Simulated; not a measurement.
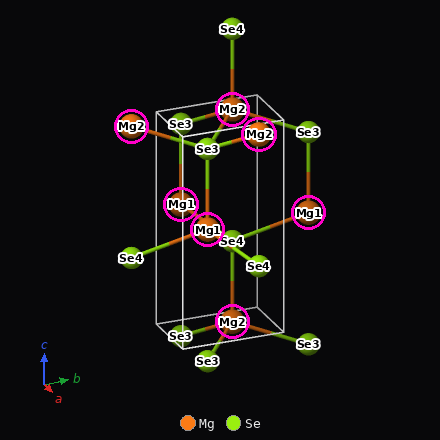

The system is MgSe (P6_3mc, No. 186; 4 atoms in the cell); the picture shows the reference structure. 
- The energy is mapped over a free internal coordinate and the cell.
- Coordinates scanned: (1) shift of Mg1 along [0 0 1] of the conventional cell, Cartesian (0 0 1), its symmetry partners moved as symmetry demands (measured in the relaxed cell); (2) c/a of the conventional cell at fixed volume.
- Nothing is relaxed (all other coordinates fixed).
- The grid has 5 × 5 points.
- Points are written as (first, second).
- Energies are in meV/atom, from the lowest grid point.
- Level of theory: DFT PBEsol, scalar-relativistic, plane waves, PAW. Settings: cutoff 520 eV, k-mesh 6×6×4 in the order of the run's cell vectors, gaussian smearing 0.05 eV, no spin polarisation.

Its coordinates:

```
CELL_PARAMETERS angstrom
4.22007 0.00000 0.00000
-2.11003 3.65468 0.00000
0.00000 0.00000 6.78303
ATOMIC_POSITIONS crystal
Mg 0.66667 0.33333 0.49761
Mg 0.33333 0.66667 0.99761
Se 0.66667 0.33333 0.87739
Se 0.33333 0.66667 0.37739
```

The input of one point:

```yaml
crystal:
  lattice:
    - [4.220065499, 0.0, 0.0]
    - [-2.1100327495, 3.6546839278, 0.0]
    - [0.0, 0.0, 6.7830314431]
  atoms:
    - { symbol: Mg, position: [0.6666666667, 0.3333333333, 0.4976091888] }
    - { symbol: Mg, position: [0.3333333333, 0.6666666667, 0.9976091888] }
    - { symbol: Se, position: [0.6666666667, 0.3333333333, 0.8773908112] }
    - { symbol: Se, position: [0.3333333333, 0.6666666667, 0.3773908112] }
basis:
  ecutwfc: 520.0
kpoints:
  mp_grid: { grid: [6, 6, 4] }
hamiltonian:
  xc: pbesol
scf:
  occupations: { method: gaussian, width: 0.05 }
output:
  forces: true
  stress: true
  eigenvalues: true
  write_density: true
  write_potential: true
  elf: true
  volumetric_format: npy
```

Range: shift of Mg1 along [0 0 1] of the conventional cell, Cartesian (0 0 1), its symmetry partners moved as symmetry demands (measured in the relaxed cell) from −0.4 to 0.4 Å; c/a of the conventional cell at fixed volume from 1.479 to 1.736.

> What landscape does the calculation give?

The lowest grid point is at (0.0 Å, 1.607). No other kind of well shows on this grid. The highest grid point, (0.4 Å, 1.479), lies 613 meV/atom above the lowest. The gap on the k-mesh is 2.5 eV at the lowest point and runs from 1.8 to 2.6 eV over the map.

```csv
"second ↓, first →",−0.4,−0.2,0.0,0.2,0.4
1.736,185,95,25,27,182
1.672,139,61,7,35,236
1.607,100,34,0,61,321
1.543,69,18,8,110,443
1.479,46,13,34,189,613
```

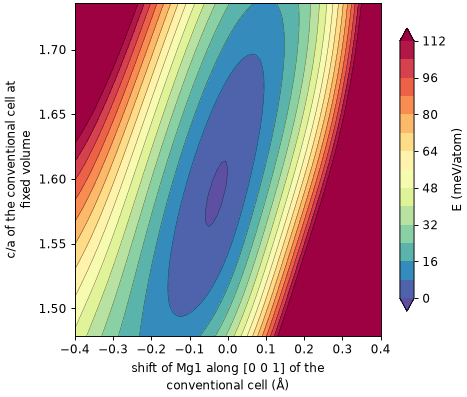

The picture shows filled contours, one colour for all values above the top of the scale. Between grid points the surface is interpolated.

Time for the 25 points that were run: 3.4 min on 1 thread of Arm Neoverse V1, with other jobs on the host.
